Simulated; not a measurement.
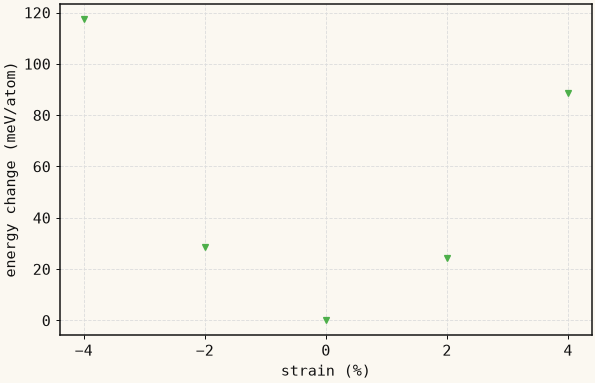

The plot gives the computed energy change against strain for TiO₂, space group I4/m (No. 87).

Cell as given: a = 6.431 Å, b = 6.431 Å, c = 6.431 Å, α = 94.91°, β = 94.91°, γ = 145.99°; 12 atoms.

Method: energy, stress and cell of a relaxed crystal along a series of strains, atoms and what the cell freedom names relaxed within the symmetry; plane waves with PAW datasets, Γ-centred k mesh; energies extrapolated to zero smearing. Level: r2SCAN, no spin polarisation.

- wave cutoff: 500 eV
- k mesh: 8×8×8
- occupations: Gaussian
- smearing width: 0.02 eV
- strain kind: isotropic
- cell freedom: cell held, all vectors scaled

### Is the given structure stable along this path?

Yes: the energy rises on both sides of the starting structure, which is therefore a minimum along this path.

The computed values:

```csv
strain (%),energy change (meV/atom)
-4,118
-2,29
0,0
2,24
4,89
```

Wall times with 12 atoms in the input: r2SCAN single point, 28 s; r2SCAN relaxation (4 runs), 2.3 to 6 min each. They ran on 2 threads of Intel Xeon 6975P-C (Granite Rapids). This isn't a like-for-like benchmark. The hosts were shared, so the times are rough. The program was a development build.
